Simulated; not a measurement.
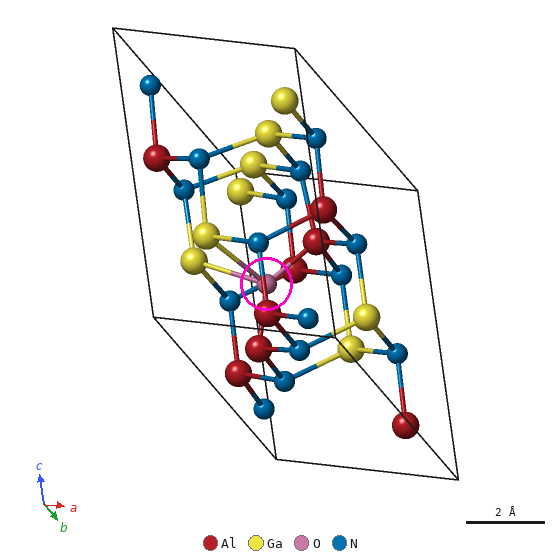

The image is a ball-and-stick drawing of a crystal, viewed from a general direction. One supercell is outlined, and atoms on its boundary appear in each equivalent place. The host is AlGaN2, in a cell of 32 sites, and the cell carries a charge of -1. A ring marks the defect's site.

**Which defect is modelled here, and what are its neighbours?**

Oxygen on a nitrogen site (a substitutional impurity). It is bonded to two Al and two Ga (about 1.7 Å to Al, 2.3 Å to Ga). Some metal-metal contacts may not be counted.

The atoms were relaxed in the host's cell with DFT PBE, scalar-relativistic, plane waves, PAW.

Run time: the PBE relaxation behind this (32 atoms in its input) took 2.1 min of wall time on 4 threads of Arm Neoverse N1, with a peak memory of 1.1 GiB. The machine was shared with other jobs. The program was a development build.
